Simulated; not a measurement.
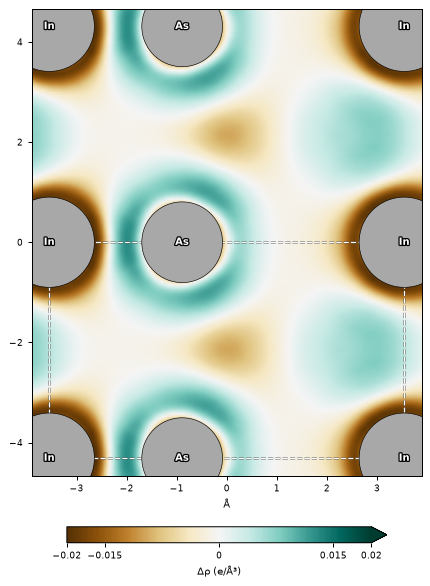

InAs. Difference of the valence pseudo-densities of two functionals at the same geometry, on the (11̄0) plane of the calculation cell: r2SCAN less LDA.

Space group P6₃mc; a cell that goes back to a database of computed crystals (as listed there, or changed since), not necessarily the ambient phase.

Both computed with an electronic-structure code (plane waves, PAW), on the same k-point mesh. Grey discs cover the atomic cores.

Q: What does the difference map show?

A: Against LDA, r2SCAN gives less density around In (−0.016 e/Å³ on average at 1.1 Å from the nucleus), more density around As (+0.006 e/Å³ on average at 1.0 Å from the nucleus) and a change of +0.007 e/Å³ at the midpoint of In–As.

Time and hardware: of two timed runs behind this (inputs of 4 atoms), the shorter took 6.9 s of wall time and the longer 60 s, on one thread of Intel Xeon at 2.3 GHz. The hosts were shared, so the times are rough. The program was a development build.
